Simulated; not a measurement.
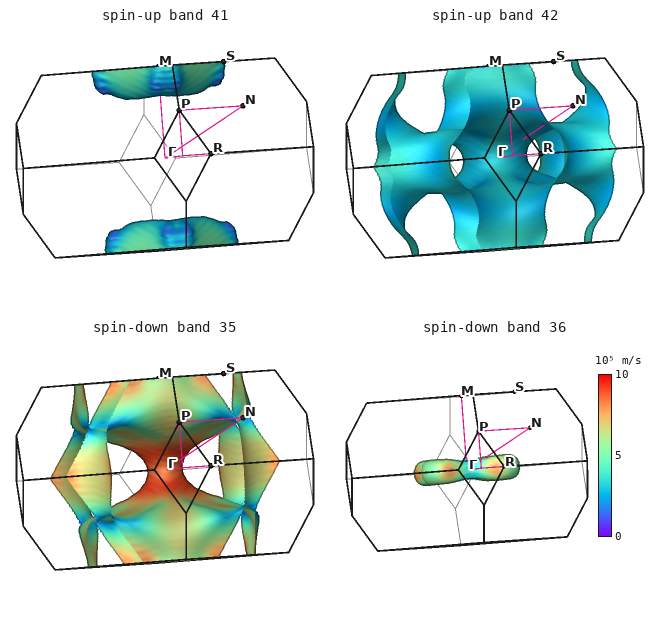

Fermi surface of EuGe$_{3}$Ir (I4mm) (the four sheets of greatest area among six bands), coloured by the Fermi speed.

These are results of DFT PBEsol, scalar-relativistic, plane waves, PAW; levels and slopes on a dense k mesh at the converged density, not measurements. Collinear spin polarisation. Mesh 24×24×24, interpolated with the band slopes. Unrelaxed database geometry (residual pressure −5 GPa). The cell comes from a database of computed structures, not from a measurement.

**Give the range and mean of the Fermi speed for each band.**

Spin-up band 41: 1.7 to 5.2 × 10⁵ m/s over most of the sheet, 3.0 × 10⁵ m/s on average over states. Spin-up band 42: 2.5 to 3.9 × 10⁵ m/s over most of the sheet, 3.0 × 10⁵ m/s on average over states. Spin-down band 35: 2.8 to 8.9 × 10⁵ m/s over most of the sheet, 5.6 × 10⁵ m/s on average over states. Spin-down band 36: 3.2 to 7.6 × 10⁵ m/s over most of the sheet, 5.1 × 10⁵ m/s on average over states.

**Which of these bands adds most to the density of states at the Fermi level?**

Spin-up band 42, with 1.1 of 2.4 states/eV per cell.

The f electrons are treated as band states by a semilocal functional, which places them too near the Fermi level in most such compounds. The run ends with a net moment of 6.8 μB a cell, the order reached from its starting moments, not necessarily the lowest. Spin-orbit coupling is left out; with Eu and Ir it can split, shift or remove sheets. A band edge lies within 0.03 eV of the Fermi level, so pockets and density of states there aren't settled.

Cost: the run behind this (5 atoms in its input) took 22 min of wall time on 2 threads of Arm Neoverse N1, with a peak memory of 3.7 GiB. Command: `dft run input.yaml --threads 2 --pin off --max-ram 5120MiB --backend cpu --events-out ev --progress --plain --runs-dir out`. The host was shared, so the time is rough. The program was a development build.
